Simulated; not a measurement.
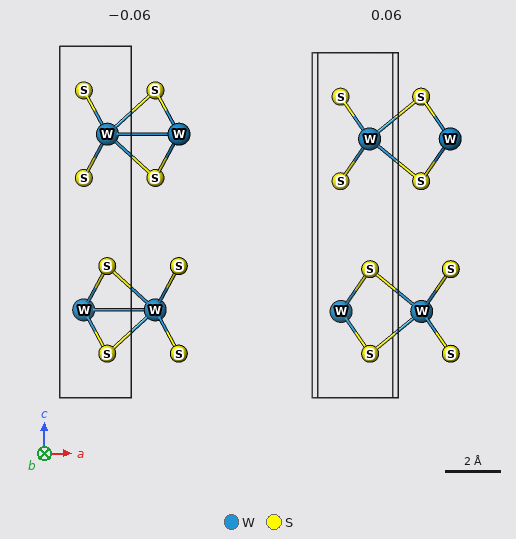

A crystal of WS2 (set up in P6_3/mmc), under uniaxial strain along a (b, c and atoms relaxed), with energies (extrapolated to zero smearing) counted from the relaxed crystal, which is the row at zero. The picture shows the first and the last member. A ball-and-stick model of the cell of the calculation, repeated 2 × 1 × 1 with one cell outlined, seen along the b axis.

Computed with an electronic-structure code: DFT PBEsol, scalar-relativistic, plane waves, PAW. Set-up: plane-wave cutoff 420 eV; k-point mesh 12 × 12 × 2; occupations gaussian; smearing width 0.02 eV; no spin polarisation; force threshold 0.008 eV/Å.

```
strain  energy (meV/atom)  a (Å)  b (Å)   c (Å)  band gap (eV)
 −0.06              56.82  2.957  3.126  12.809           1.19
 −0.04              23.75  3.020  3.133  12.778           1.15
 −0.02               5.59  3.083  3.140  12.741           1.12
   0.0               0.00  3.146  3.146  12.705           1.10
  0.02                  ?      ?      ?       ?              ?
  0.04              18.67  3.272  3.158  12.620           1.03
  0.06              39.60  3.335  3.162  12.578           0.85
```

One row is withheld. What does the calculation give there?

Answer. A parabola through three neighbouring rows (0.0, 0.04, 0.06) gives, with Lagrange weights, (0.3333)(0.00) + (1.0000)(18.67) + (−0.3333)(39.60) = 5.47 meV/atom. The calculation gives 4.95 meV/atom (a = 3.209 Å, b = 3.152 Å, c = 12.657 Å). The estimate is 0.52 meV/atom too high. For the gap a parabola through the rows 0.0, 0.04, 0.06 gives 1.11 eV, and the calculation 1.06 eV (semilocal gaps, lower than measured ones as a rule). From the first member to the last: W–W 2.957 → 3.335 Å, S–W 2.371 → 2.431 Å, W–W 3.126 → 3.162 Å.

The whole series:

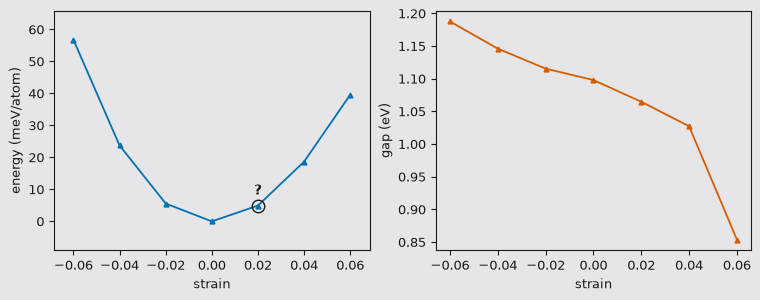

Limits of the set-up: without a dispersion correction the spacing of layers or molecules that only dispersion holds together is unreliable.

Wall time of the runs with 6 atoms in the input, where recorded: PBEsol single point, 15 s; PBEsol cell relaxation (6 runs), 4.7 to 6 min each. They ran on one thread of Intel Xeon at 2.5 GHz (Skylake/Cascade Lake). Launch command: `dft run input.yaml --threads 1 --pin off --max-ram 2560MiB --backend cpu --events-out ev --progress --plain --runs-dir out`. Each time covers all that its run computed. The hosts were shared, so the times are rough. The program was a development build.
